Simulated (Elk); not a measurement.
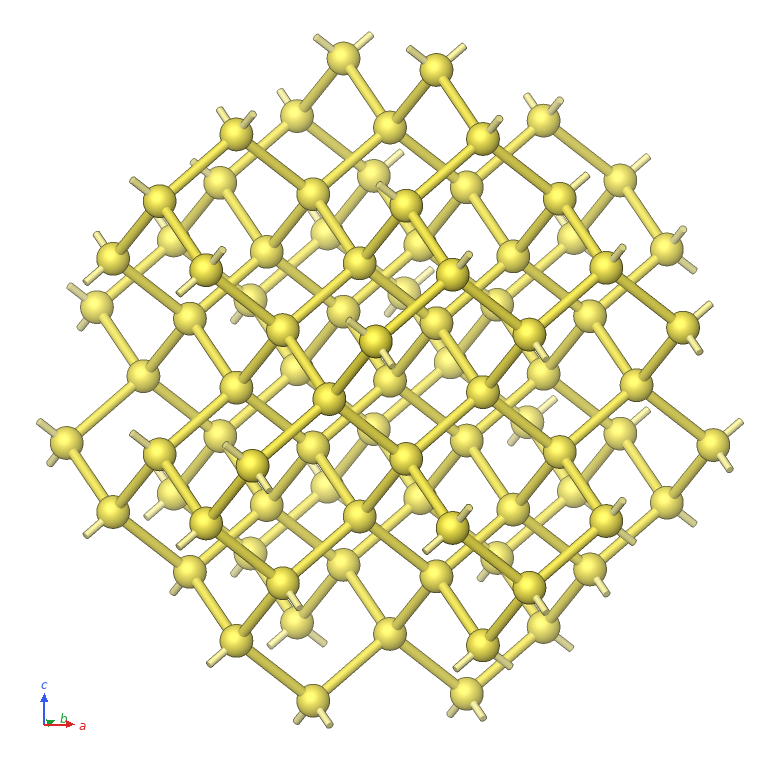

The picture shows a finite piece of the underlying net of a crystal structure, nodes on the atoms' positions. Nodes are coloured by topological kind. Short stubs are edges that leave the cut-out.

Question: Describe the net.

Answer: A uninodal 4-connected, three-periodic net. It is the dia net, known from diamond, zinc blende and cristobalite.

Question: Give point symbol and coordination sequence.

Answer: 6^6, sequence 4, 12, 24, 42, 64, 92.

Origin of the net. System GaAs (space group F-43m, No. 216); source of the atomic positions: a calculation's input that goes back to an entry of the Crystallography Open Database (an earlier step may have relaxed or displaced it). Bonds are taken as As–Ga below 2.8 Å. The graph is simplified in the usual way: terminal and isolated atoms are pruned, two-connected atoms become edges. Ga and As are 4-connected nodes.

A run of the calculation behind this (2 atoms in its input) took 98 s of wall time on one thread of Arm Neoverse V2. Command: `OMP_NUM_THREADS=1 elk`. The host was shared, so the time is rough.
